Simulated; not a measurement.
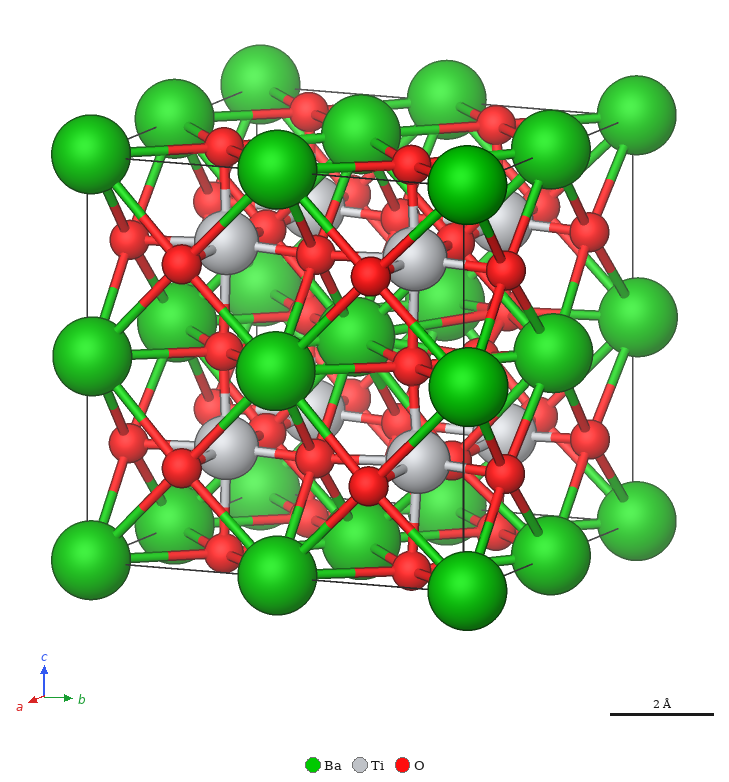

**Figure 1.** The input geometry (ball-and-stick view of the cell of the calculation, seen slightly off an axis). An atom can appear more than once, as a periodic image.

# Run report: Ba$_{8}$Ti$_{8}$O$_{25}$ (charge −1), single-point calculation (part 1 of 2)

The run: single-point calculation of Ba$_{8}$Ti$_{8}$O$_{25}$ (defect cell, 41 atoms in the cell, total charge −1). Method and program: DFT PBE, scalar-relativistic, plane waves, PAW, spin-polarised.

The structure derives from an entry of the Crystallography Open Database.

The program's output
```
Engine: dft, x86_64-unknown-linux-gnu
Pseudopotentials: kind: paw
Pseudopotential: Ba, paw, valence charge 10, recommended cutoff 420 eV (normal), Ba.paw
Pseudopotential: Ti, paw, valence charge 12, recommended cutoff 420 eV (normal), Ti.paw
Pseudopotential: O, paw, valence charge 6, recommended cutoff 420 eV (normal), O.paw
Functional definition: PBE
  parameter kappa = 0.804
  parameter beta = 0.06672455060314922
  exchange = pbe_x(kappa = kappa, mu = beta*pi^2/3)
  correlation = pbe_c(beta = beta)
Crystal: 41 atoms, lattice volume = 514.697 Å³
Basis set: ecut = 420 eV, 10019 PW (Γ), exchange–correlation on 108×108×108 points (8 copies of the dense FFT grid, shifted against one another)
Bands: 206, of which v1, the nominal top of the filled ones, is band 164 counted from 1 (163 counted from 0)
Symmetry: 1 space group operations
Space group: P1 (ITA 1), of the structure as read, at distance tolerance 8.0e-5 Å
Magnetic group: BNS 1.1 (UNI 1), of the structure as read, at distance tolerance 8.0e-5 Å
k-points: 8
Non-local potential: Ba, projectors of the file, l = 0: 3, l = 1: 2, l = 2: 2, l = 3: 2
Non-local potential: Ti, projectors of the file, l = 0: 3, l = 1: 2, l = 2: 3, l = 3: 1
Non-local potential: O, projectors of the file, l = 0: 2, l = 1: 2, l = 2: 1
PAW form: soft (Blöchl's): semilocal exchange-correlation on the pseudo side does not see the compensation charge
PAW one-centre angular grid: Ba, 194 points (default); XC on 64 Gauss nodes
PAW one-centre angular grid: Ti, 590 points (default); XC on 64 Gauss nodes
PAW one-centre angular grid: O, 110 points (default); XC on 64 Gauss nodes
Initial density: superposition of atomic densities (chi_scale 0.1, normalization cell, long waves kept (reshape's long-wave potential 0.17 eV rms))
Starting moments: Σ|m| = 1.4 μB on 7 of 41 sites
Initial wavefunctions: pseudopotential atomic-orbital guess
Functional: x = pbe(κ = 0.804, μ = 0.2195149727645171), c = pbe(β = 0.06672455060314922)
SCF iter   1: F=—  HF=-81831.130518 eV  |F-HF|=—  |Δ(HF+E_count)|=         —  Δρ=3.86e-2 (↑3.86e-2 ↓3.34e-2)  dr2=4.68e1  dr2_m=1.26e-1  M=0.079 μB ∫|m|=0.288 μB  β_m=0.30  ethr=3.10e-3  ⟨swp⟩=6.2  Hψ=14300  notcnv=0  defer=95
Mixer restart at iter 1: flushing history
preconditioner: auto → Kerker (q_TF=auto, 2.530 Å⁻¹)  [metal: Δε(μ)=0.026 eV  Ē_g=11.685 eV  σ=0.050 eV  W_gap=0.28  n_scr=146 (ndim 8)  ℏωp=25.7 eV  f_vac=0.000  D(μ)=5.00/eV (n_scr^D=18)]
spin=Collinear: Kerker preconditioning applied to the charge; magnetization (m = ρ↑ − ρ↓) channel mixes plain (no charge-response kernel on spin).
SCF iter   2: F=—  HF=-81825.725785 eV  |F-HF|=—  |Δ(HF+E_count)|=    5.40e0  Δρ=2.37e-2 (↑2.37e-2 ↓2.10e-2)  dr2=2.23e1  dr2_m=8.29e-2  M=0.000 μB ∫|m|=0.166 μB  β_m=0.52  ethr=3.10e-3  ⟨swp⟩=2.5  Hψ=5893  notcnv=0  defer=568
preconditioner: auto → Resta (q_TF=auto, 2.530 Å⁻¹)  ε∞=5.8  [insulator: Δε(μ)=0.174 eV  Ē_g=11.684 eV  σ=0.050 eV  W_gap=0.99  n_scr=146 (ndim 8)  ℏωp=25.7 eV  f_vac=0.000  D(μ)=0.28/eV (n_scr^D=0)  ε∞_Penn≈5.8]
spin=Collinear: Resta preconditioning applied to the charge; magnetization (m = ρ↑ − ρ↓) channel mixes plain (no charge-response kernel on spin).
SCF iter   3: F=—  HF=-81826.167224 eV  |F-HF|=—  |Δ(HF+E_count)|=   4.41e-1  Δρ=9.21e-3 (↑8.89e-3 ↓9.21e-3)  dr2=2.73e0  dr2_m=5.00e-3  M=-0.003 μB ∫|m|=0.051 μB  β_m=0.65  ethr=3.10e-3  ⟨swp⟩=4.8  Hψ=6101  notcnv=0  defer=529
SCF iter   4: F=—  HF=-81826.836784 eV  |F-HF|=—  |Δ(HF+E_count)|=   6.70e-1  Δρ=6.35e-3 (↑6.35e-3 ↓6.35e-3)  dr2=1.01e0  dr2_m=6.00e-5  M=-0.004 μB ∫|m|=0.013 μB  β_m=0.59  ethr=8.35e-4  ⟨swp⟩=4.5  Hψ=6072  notcnv=0  defer=556
SCF iter   5: F=—  HF=-81826.734381 eV  |F-HF|=—  |Δ(HF+E_count)|=   1.02e-1  Δρ=3.36e-3 (↑3.36e-3 ↓3.34e-3)  dr2=3.93e-1  dr2_m=5.55e-5  M=-0.004 μB ∫|m|=0.007 μB  β_m=0.55  ethr=3.08e-4  ⟨swp⟩=4.6  Hψ=6865  notcnv=0  defer=548
SCF iter   6: F=—  HF=-81826.725119 eV  |F-HF|=—  |Δ(HF+E_count)|=   9.26e-3  Δρ=2.19e-3 (↑2.19e-3 ↓2.19e-3)  dr2=1.46e-1  dr2_m=1.71e-5  M=-0.003 μB ∫|m|=0.005 μB  β_m=0.47  ethr=1.20e-4  ⟨swp⟩=3.8  Hψ=4858  notcnv=0  defer=551
SCF iter   7: F=—  HF=-81826.717435 eV  |F-HF|=—  |Δ(HF+E_count)|=   7.68e-3  Δρ=7.12e-4 (↑7.06e-4 ↓7.12e-4)  dr2=1.23e-2  dr2_m=4.91e-6  M=-0.003 μB ∫|m|=0.004 μB  β_m=0.56  ethr=4.47e-5  ⟨swp⟩=2.0  Hψ=5172  notcnv=0  defer=552
SCF iter   8: F=—  HF=-81826.721454 eV  |F-HF|=—  |Δ(HF+E_count)|=   4.02e-3  Δρ=3.94e-4 (↑3.92e-4 ↓3.94e-4)  dr2=4.60e-3  dr2_m=1.13e-6  M=-0.002 μB ∫|m|=0.003 μB  β_m=0.51  ethr=3.75e-6  ⟨swp⟩=2.0  Hψ=5856  notcnv=0  defer=552
SCF iter   9: F=—  HF=-81826.721830 eV  |F-HF|=—  |Δ(HF+E_count)|=   3.75e-4  Δρ=2.16e-4 (↑2.14e-4 ↓2.16e-4)  dr2=1.59e-3  dr2_m=2.44e-7  M=-0.002 μB ∫|m|=0.003 μB  β_m=0.48  ethr=1.41e-6  ⟨swp⟩=2.0  Hψ=4000  notcnv=0  defer=552
SCF iter  10: F=—  HF=-81826.721863 eV  |F-HF|=—  |Δ(HF+E_count)|=   3.33e-5  Δρ=8.93e-5 (↑8.83e-5 ↓8.93e-5)  dr2=1.96e-4  dr2_m=1.34e-7  M=-0.002 μB ∫|m|=0.003 μB  β_m=0.53  ethr=4.86e-7  ⟨swp⟩=1.3  Hψ=3301  notcnv=0  defer=552
SCF iter  11: F=—  HF=-81826.721916 eV  |F-HF|=—  |Δ(HF+E_count)|=   5.34e-5  Δρ=4.37e-5 (↑4.32e-5 ↓4.37e-5)  dr2=5.48e-5  dr2_m=4.45e-8  M=-0.002 μB ∫|m|=0.003 μB  β_m=0.53  ethr=5.98e-8  ⟨swp⟩=2.0  Hψ=5464  notcnv=0  defer=552
SCF iter  12: F=—  HF=-81826.723010 eV  |F-HF|=—  |Δ(HF+E_count)|=   1.09e-3  Δρ=2.65e-5 (↑2.64e-5 ↓2.65e-5)  dr2=1.73e-5  dr2_m=8.73e-9  M=-0.002 μB ∫|m|=0.003 μB  β_m=0.50  ethr=1.68e-8  ⟨swp⟩=2.4  Hψ=5932  notcnv=0  defer=552
SCF iter  13: F=—  HF=-81826.723012 eV  |F-HF|=—  |Δ(HF+E_count)|=   2.13e-6  Δρ=1.52e-5 (↑1.52e-5 ↓1.46e-5)  dr2=4.37e-6  dr2_m=3.15e-9  M=-0.002 μB ∫|m|=0.003 μB  β_m=0.55  ethr=5.30e-9  ⟨swp⟩=2.2  Hψ=5220  notcnv=0  defer=552
SCF iter  14: F=—  HF=-81826.723013 eV  |F-HF|=—  |Δ(HF+E_count)|=   9.23e-7  Δρ=7.98e-6 (↑7.74e-6 ↓7.98e-6)  dr2=1.54e-6  dr2_m=1.22e-9  M=-0.002 μB ∫|m|=0.003 μB  β_m=0.59  ethr=1.34e-9  ⟨swp⟩=2.1  Hψ=5118  notcnv=0  defer=552
SCF iter  15: F=—  HF=-81826.723013 eV  |F-HF|=—  |Δ(HF+E_count)|=   3.12e-7  Δρ=4.29e-6 (↑4.20e-6 ↓4.29e-6)  dr2=4.29e-7  dr2_m=5.05e-10  M=-0.002 μB ∫|m|=0.003 μB  β_m=0.53  ethr=4.71e-10  ⟨swp⟩=2.1  Hψ=4899  notcnv=0  defer=552
SCF iter  16: F=—  HF=-81826.723013 eV  |F-HF|=—  |Δ(HF+E_count)|=   6.47e-8  Δρ=3.65e-6 (↑3.65e-6 ↓3.50e-6)  dr2=4.53e-7  dr2_m=3.60e-10  M=-0.002 μB ∫|m|=0.003 μB  β_m=0.44  ethr=1.31e-10  ⟨swp⟩=2.0  Hψ=5880  notcnv=0  defer=552
SCF iter  17: F=-81826.723013 eV  HF=-81826.723013 eV  |F-HF|=1.04e-8  |Δ(HF+E_count)|=   2.62e-8  Δρ=1.42e-6 (↑1.42e-6 ↓1.39e-6)  dr2=3.59e-8  dr2_m=3.13e-10  M=-0.002 μB ∫|m|=0.003 μB  ethr=3.06e-11  ⟨swp⟩=13.7  Hψ=20112  notcnv=0
SCF 1 converged in 17 iterations: F = -81826.723013 eV  dr2 = 3.59e-8
  greatest PAW one-centre occupation: 0.999 electrons in one spin orbital (limit 2), on the Ti atom at site 11 (counted from 0), in its partial waves of l = 0
```

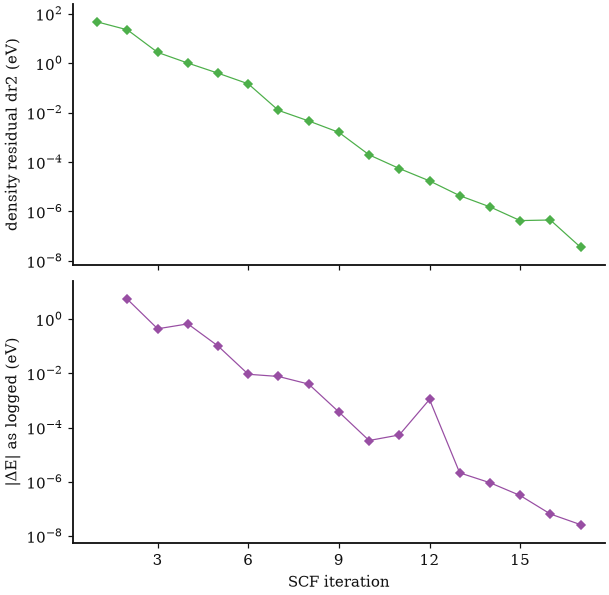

**Figure 2.** Convergence of the self-consistent field: density residual dr2 and size of the energy change against the SCF iteration. The residual falls almost steadily, with no more than small rises.

```
SCF converged after 17 iterations
Magnetization: -0.0021 μB (163.4990 up, 163.5010 down)
Absolute magnetization: 0.0026 μB (∫|ρ↑−ρ↓|, with the PAW one-centre terms)
Spin contamination: 0.0000 ħ² per cell (⟨S²⟩ above its minimum at these occupations)
Per-site moments (μB) at R_I (Å): [(-3.2379200441156855e-6, 1.1392136613006896), (-2.2297499618477066e-6, 1.0757230805832638), (-3.187920631116193e-6, 1.1317466804577498), (-2.5619450586976834e-6, 1.0564752189090851), (-2.3705346026809433e-6, 1.1145811072030982), (-1.5398102175447597e-6, 1.0450913536841173), (-2.556660478124845e-6, 1.0908246589563415), (-1.9804383269645364e-6, 1.0267051434599002), (-0.00015697304698919634, 0.7646324272085324), (-0.0001623862230370507, 0.7627903008301589), (-1.805710825925075e-5, 0.7656962042609409), (-2.577706587701453e-5, 0.7653611288926577), (-0.0003080765671070802, 0.7719569899826813), (-0.000319774278431385, 0.7733536942051461), (-0.0001684738162632492, 0.7566899334357391), (-0.0001826598590009409, 0.7624056671723682), (1.2117274424883394e-5, 0.7861871445300667), (1.0328970537110145e-5, 0.7869822502938173), (4.2453461770690916e-6, 0.7742486855073258), (8.109426095427706e-6, 0.7679360103711084), (8.922436146766427e-6, 0.7937310009434321), (8.799240894494719e-6, 0.7929712214371694), (8.837384860115126e-6, 0.7566899334357391), (3.194697671690178e-6, 0.7660643963056574), (6.16866668722676e-6, 0.7790891054047638), (8.065578001982864e-6, 0.772208705899991), (8.051195514285069e-7, 0.5970263672961933), (2.0210450272464012e-6, 0.7766702886236948), (9.329039592892812e-6, 0.7823263646438071), (1.3342538885740422e-5, 0.7733536942051461), (5.694816180034458e-6, 0.777542331041963), (6.773077536584755e-6, 0.7624056671723682), (7.438093565489514e-6, 0.7646324272085324), (7.437032212180521e-6, 0.7627903008301589), (2.8306235139412104e-6, 0.7656962042609409), (3.3281084503104684e-6, 0.7653611288926577), (1.1337627529259943e-5, 0.7719569899826813), (1.0168537849111463e-5, 0.7756241069714658), (8.75173601877273e-6, 0.7834071346868525), (8.756505854227429e-6, 0.7836152489848726), (1.2846846604917776e-6, 0.5970263672961933)]
Free energy (F): -81826.723013 eV
Harris-Foulkes:  -81826.723013 eV  (|F-HF|=1.04e-8)
Internal energy: -81826.709235 eV  (E = F + TS)
E sigma→0 (E₀):  -81826.716124 eV
Entropy (-TS):   -0.013778 eV (-0.336 meV/atom)
Fermi energy:    13.031251 eV
--- Per-component energies (eV) ---
  E_band       = -1041.403075
  E_kinetic    = 7986.008680
  E_local      = -17245.115136  (includes V_loc(G=0)·N_el)
  E_nonlocal   = 1689.505644
  E_hartree    = 6767.125753
  E_xc         = -4021.932118
  E_vxc        = -4485.097014  (∫ρ·V_xc dr)
  E_paw        = -54124.386659  (= ΣΔE_a)
  E_vpaw       = -2521.014976  (= ΣTr[D̂ρ^β])
  E_aug_tail   = 0.061306  (compensation charges beyond the density's cutoff)
  E_ewald      = -22877.976705
  E_smearing   = -0.013778  (= −TS)
  E_closure    = 0.000000  (closes the sum)
  E_deformation_potential = -21.796856  (in the stress; not in F)
  Σ components = -81826.723013   (vs F -81826.723013, Δ=0.00e0)
--- Forces (eV/Å), atoms counted from 1 ---
  atom   1  Ba    -0.04345896     0.09520097     0.10416277
  atom   2  Ba    -0.04227380     0.14246222     0.10595017
  atom   3  Ba    -0.02532681    -0.12029384    -0.08813715
  atom   4  Ba    -0.02746499    -0.10373130    -0.14578328
  atom   5  Ba     0.03827572     0.08554394     0.10149706
  atom   6  Ba     0.03413423     0.11675902     0.10851777
  atom   7  Ba     0.02651472    -0.10701396    -0.09041304
  atom   8  Ba     0.04120346    -0.12430783    -0.11854133
  atom   9  Ti    -0.34778356     0.11287170    -0.57407290
  atom  10  Ti    -0.33829580     0.09956742    -0.59327321
  atom  11  Ti     0.11151511    -0.24732046    -0.25094153
  atom  12  Ti    -0.19651840    -0.25572661    -0.28511491
  atom  13  Ti    -0.28174067     0.14180282    -0.61174396
  atom  14  Ti    -0.36563018     0.15317040    -0.63778072
  atom  15  Ti     0.16111300    -0.03867394    -0.39823842
  atom  16  Ti    -0.21328961    -0.10136575    -0.38963483
  atom  17  O      0.24969116    -0.08076235     0.10640994
  atom  18  O      0.29649340    -0.09103225     0.12157754
  atom  19  O     -0.07599353     0.05551535     0.02826568
  atom  20  O      0.17627420     0.05308514     0.06411268
  atom  21  O      0.19829547    -0.08994342     0.11209912
  atom  22  O      0.15037096    -0.08823864     0.11049350
  atom  23  O     -0.14946092     0.09440362    -0.01018308
  atom  24  O      0.12946940     0.06506365     0.06770035
  atom  25  O      0.11292220    -0.22770987     0.26427379
  atom  26  O      0.10217388    -0.19531842     0.23818324
  atom  27  O      0.04836128    -0.03423181     0.06464622
  atom  28  O     -0.00055903     0.04371664     0.04175555
  atom  29  O      0.08356044    -0.22192163     0.27738282
  atom  30  O      0.09736462    -0.20968152     0.26909043
  atom  31  O      0.02001412    -0.06279634     0.19211226
  atom  32  O      0.01370449    -0.06572780     0.18201146
  atom  33  O     -0.01189101     0.26387140     0.28937680
  atom  34  O      0.03391033     0.27793827     0.30024497
  atom  35  O     -0.01296134     0.06935520     0.10921918
  atom  36  O      0.03190238     0.08738971     0.07325739
  atom  37  O     -0.02741399     0.24122932     0.35474653
  atom  38  O      0.03617838     0.26011674     0.34587751
  atom  39  O     -0.02663776    -0.03445268     0.07506093
  atom  40  O      0.02985845    -0.01448203     0.06844708
  atom  41  O     -0.03662419     0.05568023     0.01725695
  max |Σ_I F_I| component: 1.29e-4 eV/Å
--- Band table (eV; the first three rows and the last of 16) ---
  k-point 0 ↑: bands = ["-45.7050", "-45.6611", "-45.6037", "-45.5256", "-45.4907", "-45.4769", "-45.4725", "-45.4604", "-22.1698", "-22.0843", "-22.0231", "-21.9910", "-21.9708", "-21.9532", "-21.9354", "-21.9182", "-21.8981", "-21.8589", "-21.8412", "-21.8299", "-21.8277", "-21.8255", "-21.8229", "-21.8148", "-21.7995", "-21.7950", "-21.7888", "-21.7779", "-21.7490", "-21.7453", "-21.7300", "-21.7206", "-14.3132", "-14.1891", "-14.1699", "-14.1668", "-14.0975", "-14.0937", "-14.0795", "-14.0132",
      "-11.2338", "-6.6347", "-6.6178", "-6.5747", "-6.4053", "-6.1737", "-6.0522", "-6.0167", "-5.8053", "-5.7387", "-5.7223", "-5.6936", "-5.6823", "-5.6600", "-5.6445", "-5.6287", "-5.6239", "-5.6157", "-5.5814", "-5.4784", "-5.4586", "-5.4102", "-5.4063", "-5.3876", "-4.5078", "-0.2953", "-0.1762", "-0.0504", "0.3223", "0.3426", "0.4423", "0.4783", "0.4872", "0.5015", "0.5033", "0.5232", "0.5595", "0.5899", "0.6257", "0.6725",
      "0.6804", "0.7084", "0.8055", "0.8206", "0.8457", "0.8903", "0.9113", "0.9307", "0.9666", "4.3408", "4.7845", "5.6219", "6.1634", "6.3427", "6.3704", "6.4486", "6.4781", "6.5709", "6.5920", "6.6548", "6.7324", "6.7814", "6.8183", "6.8532", "6.8622", "6.9028", "7.0275", "7.4920", "7.5647", "7.6191", "7.6431", "7.7261", "7.7773", "7.7814", "7.8051", "7.8295", "8.0076", "8.0446", "8.0789", "8.0911",
      "8.1023", "8.1377", "8.2429", "8.2815", "8.2993", "8.3252", "8.3587", "8.4906", "8.5212", "8.5415", "8.6077", "8.6315", "8.6570", "8.7561", "8.8021", "8.8443", "8.9015", "8.9842", "9.0066", "9.1813", "9.3020", "9.3388", "9.3858", "9.4282", "9.5001", "9.5123", "9.5301", "9.5803", "9.6087", "9.6510", "9.6735", "9.6778", "9.7850", "9.9321", "10.0439", "10.0761", "10.1333", "10.1767", "10.2308", "10.2950",
      "10.3659", "10.3704", "10.4096", "12.9284", "12.9927", "13.0787", "13.1149", "13.2319", "13.4565", "14.2149", "14.2902", "14.3919", "14.4110", "14.4298", "14.4393", "14.4531", "14.4673", "14.4845", "14.5077", "14.5178", "14.5519", "14.7850", "14.8141", "14.8426", "14.9751", "14.9959", "15.0283", "15.0468", "15.0757", "15.1263", "15.1475", "15.2779", "15.4111", "15.4788", "15.5991", "15.7300", "15.8861", "16.0128", "16.6601", "16.7136",
      "16.8904", "17.1019", "17.2262", "17.4135", "17.4879", "17.5478"]
```

Cost: a run of the calculation behind this (41 atoms in its input) needed 3.2 min on 4 threads of Intel Xeon Platinum 8259CL (Skylake/Cascade Lake), with a peak memory of 3.1 GiB. Command: `dft run input.yaml --threads 4 --pin off --max-ram 10240MiB --backend cpu --events-out ev --progress --plain --runs-dir out`. The host was shared with other jobs. The program was a development build.
